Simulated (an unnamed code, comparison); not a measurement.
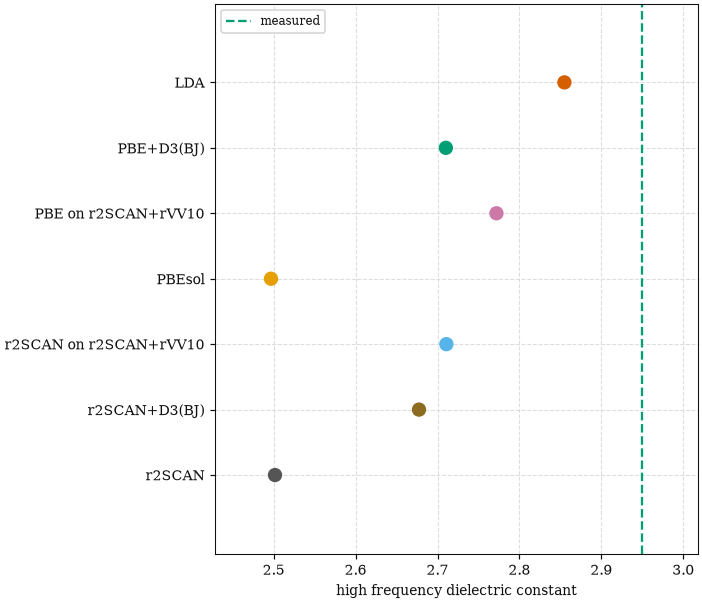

The plot gives the computed high-frequency dielectric constant parallel to c (extraordinary) by several levels of theory beside the measured value for BN (hexagonal layered), space group P6_3/mmc (No. 194).

Cell as given: a = 2.498 Å, b = 2.498 Å, c = 6.636 Å, α = 90.00°, β = 90.00°, γ = 120.00°; 4 atoms.

Computed with the unnamed code: density functional and related methods for the ideal system with static nuclei, beside a published experiment.

The measurement: FTIR reflectance with transfer-matrix fit; 900 nm exfoliated flake on BaF2, high pressure/high temperature grown crystal.

Settings: LDA: 420 eV, k mesh 12×12×4, own relaxed cell; PBE+D3(BJ): 420 eV, k mesh 12×12×4, own relaxed cell; PBE on r2SCAN+rVV10: 420 eV, k mesh 9×9×4; PBEsol: 420 eV, k mesh 12×12×4, own relaxed cell; r2SCAN on r2SCAN+rVV10: 500 eV, k mesh 9×9×4; r2SCAN+D3(BJ): 500 eV, k mesh 12×12×4, own relaxed cell; r2SCAN: 500 eV, k mesh 12×12×4, own relaxed cell.

Where a cell is printed it is the start; the values come from the cell relaxed at the level named.

Question: What is the measured value?

Answer: The measured value is 2.95.

Question: Which level comes nearest, and how far is each from the measurement?

Answer: Nearest: LDA. From nearest to farthest: LDA 2.855 (−3.2 %); PBE on r2SCAN+rVV10 2.772 (−6.0 %); r2SCAN on r2SCAN+rVV10 2.711 (−8.1 %); PBE+D3(BJ) 2.710 (−8.1 %); r2SCAN+D3(BJ) 2.677 (−9.2 %); r2SCAN 2.502 (−15 %); PBEsol 2.497 (−15 %).

Caveats: about the measurement: Fit parameter from mid-infrared reflectance of an exfoliated flake on a substrate; printed axis labels appear swapped; about the measurement and the calculation: same electronic dielectric constant along c, measured as the background term of a mid-infrared fit; runs made as convergence tests (coarser mesh, lower cutoff, thinner slab) are left out here.

Notes kept with the whole set of runs made for this paper; some concern runs or levels that aren't shown here:
- Warning in the output of r2SCAN+D3(BJ) gamma on 12×12×4: Warning: the engine holds no damping parameters fitted to this dispersion correction and functional, so the run takes those fitted to r2scan beside the three-body term, which d3bj leaves out (hamiltonian.dispersion, under Limitations)
- Warning in the output of PBE+D3(BJ), cutoff lowered to 240 eV gamma on 12×12×4: Warning: basis.ecutwfc = 240 eV is below the records' recommended 420 eV, and the density's cutoff is lower with it unless basis.ecutrho_ratio is high enough to keep the records' density cutoff: compare with a run at a higher cutoff
- Warning in the output of PBE+D3(BJ), coarse k mesh gamma on 6×6×2: WARN: field response: ε∞ stands inside a basis, on 6×6×2 points; the force constants stand on the 6×6×2 k-mesh, whose period is 13.00 times the interband length at k = (0.0000, -0.5000, 0.0000), direct gap 4.698 eV, under 14: take them and everything formed from them as unconverged, and compare with a denser kpoints.mp_grid
- The levels marked 'coarse k mesh' or 'cutoff lowered' are unconverged on purpose, to show what the saving costs.
- The runs used are flagged as follows: the dispersion damping is borrowed from a related functional (r2SCAN+D3(BJ) gamma on 12×12×4); the cutoff lies below the one recommended for the datasets (PBE+D3(BJ), cutoff lowered to 240 eV gamma on 12×12×4); the k mesh is coarse for the response to a field (PBE+D3(BJ), coarse k mesh gamma on 6×6×2).
- A check of the database entry that serves as start cell says: an axis about 0.4 % short against later determinations. It is no reference to that extent; relaxed levels don't depend on it.
- In the response runs with D3(BJ) the weights of each atom's dispersion references are held at those of the relaxed crystal, so the change of the C6 coefficients with coordination enters the force constants only in part.
- Finished on this crystal but giving none of the quantities compared: G0W0 on PBE, dielectric-dependent PBE0, r2SCANh, Hartree-Fock, LC-wPBE.

The computed values:

```csv
source,high frequency dielectric constant
LDA,2.855
PBE+D3(BJ),2.710
PBE on r2SCAN+rVV10,2.772
PBEsol,2.497
r2SCAN on r2SCAN+rVV10,2.711
r2SCAN+D3(BJ),2.677
r2SCAN,2.502
measured,2.950
```

Run times: 20 of the runs behind this (unnamed code) needed 1.4 s to 14 min of wall time each (median 14 s), on 1 to 4 threads of various AMD EPYC and Arm Neoverse processors (where recorded). For example: r2SCAN+D3(BJ) cell relaxation (4 atoms), 3.5 s on 2 threads; PBE+D3(BJ) cell relaxation (3 runs, 4 atoms), 1.4 to 6 s each on one thread; PBEsol cell relaxation (4 atoms), 8 s on one thread; PBE cell relaxation (4 atoms), 23 s on one thread; r2SCAN+D3(BJ) phonon run, 51 s on 2 threads; PBEsol phonon run, 6.6 min on one thread. Launch command of the longest: `dft run input.yaml --threads 1 --pin off --max-ram 2560MiB --backend cpu --events-out ev --progress --plain --runs-dir out`. This isn't a like-for-like benchmark. Some hosts were shared, and the unnamed code was a development build.
